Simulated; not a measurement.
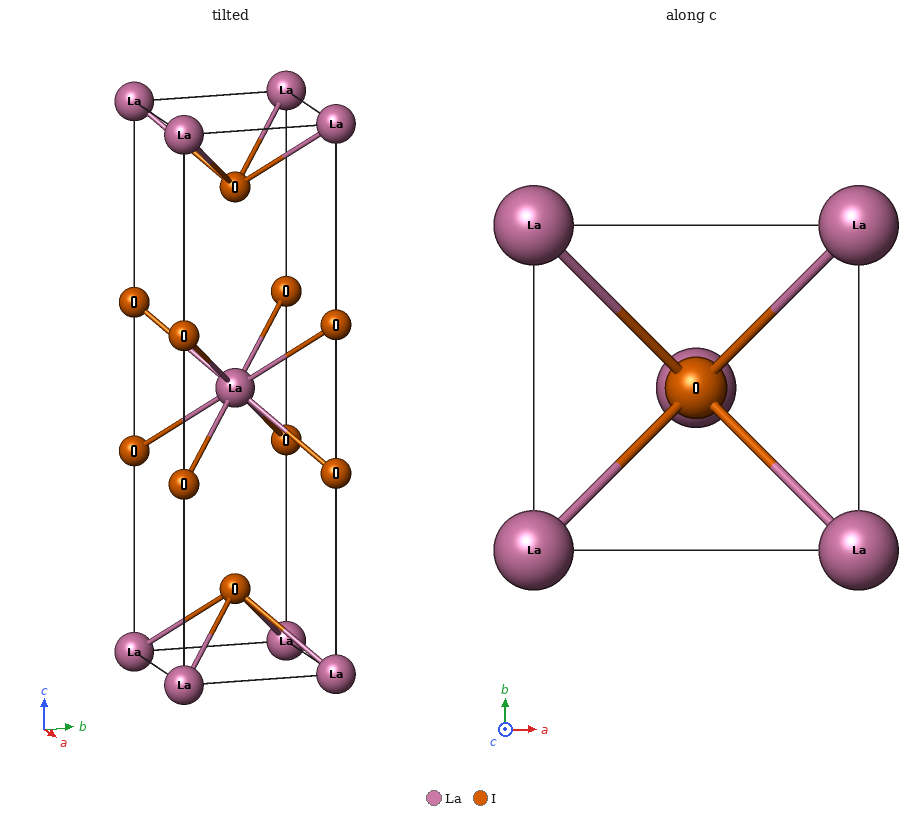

We look at a ball-and-stick model of the crystal slightly off an axis and along the c axis. The conventional unit cell is outlined; an atom on or near a face, edge or corner is repeated at each equivalent position.

The cell is given by a = 3.96 Å, b = 3.96 Å, c = 13.97 Å, α = 90.00°, β = 90.00°, γ = 90.00°.

Bonds shown: I–La up to 4.25 Å (cut-off distances).

Q: Which compound is drawn?

A: LaI2. The cell holds 2 La, 4 I, counting shared atoms by their share.

Q: Lattice type?

A: Body-centred tetragonal.

Q: Name the space group.

A: I4/mmm (No. 139), with La on 2a and I on 4e.

Origin of the cell: a structure as deposited in the Crystallography Open Database. The cell was then strained or its atoms displaced on purpose. It was run through an electronic-structure code as a DFT input.

The run behind this (3 atoms in its input) needed 37 s on one thread of AMD EPYC 7R43 (Zen 3), with a peak memory of 0.96 GiB. The host was shared with other jobs. The program was a development build.
